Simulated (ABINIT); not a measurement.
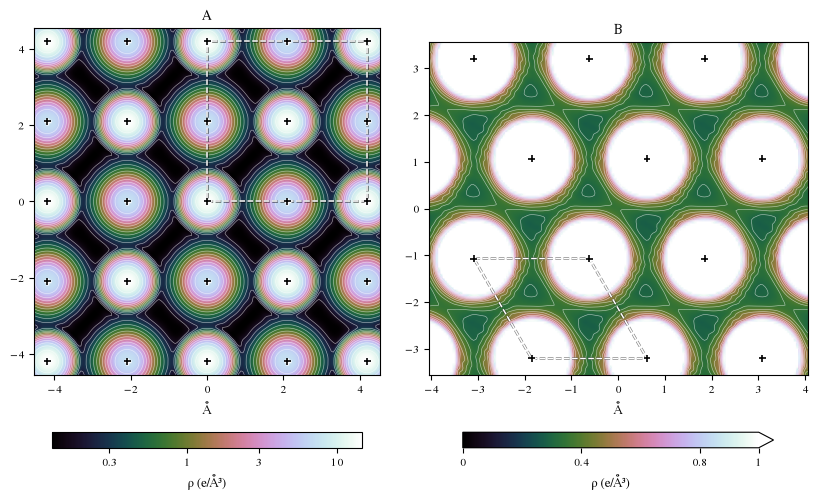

The valence electron density of 2 systems, each on a plane through atoms (crosses mark nuclei in the plane).

Computed with Kohn-Sham DFT of a periodic cell, LDA, JTH PAW LDA v2.0 in ABINIT.

System 1: MgO, the (001) plane of the conventional cell. Space group Fm-3m; a cell that goes back to a database of computed crystals (as listed there, or changed since), not necessarily the ambient phase; computed pressure about −3 GPa in this cell.

System 2: Co, the (001) plane of the conventional cell. Space group P6₃/mmc; a cell that goes back to a database of computed crystals (as listed there, or changed since), not necessarily the ambient phase; computed pressure about −30 GPa in this cell; spin-polarised.

```yaml
crystal:
  lattice:
    - [2.47056, 0.00000, 0.00000]
    - [-1.23528, 2.13957, 0.00000]
    - [0.00000, 0.00000, 8.08823]
  atoms:
    - { symbol: Co, position: [0.66667, 0.33333, 0.75000] }
    - { symbol: Co, position: [0.00000, 0.00000, 0.50000] }
    - { symbol: Co, position: [0.33333, 0.66667, 0.25000] }
    - { symbol: Co, position: [0.00000, 0.00000, 0.00000] }
```

Q: Which map belongs to which system?

A: Panel A is system 1, MgO: the plane holds Mg and O. Mg–O (2.10 Å): ρ at the midpoint is about 0.34 e/Å³. Panel B is system 2, Co: the plane holds Co. Co–Co (2.47 Å): ρ is about 0.33 e/Å³ halfway.

Wall time of the runs: LDA band structure (2 atoms), 26 s on one thread of Arm Neoverse V2; LDA single point (4 atoms), 2.6 min on one thread of Arm Neoverse V1. Launch command: `abinit run.abi > log 2>&1`. Each time covers all that its run computed. The hosts were shared with other jobs.
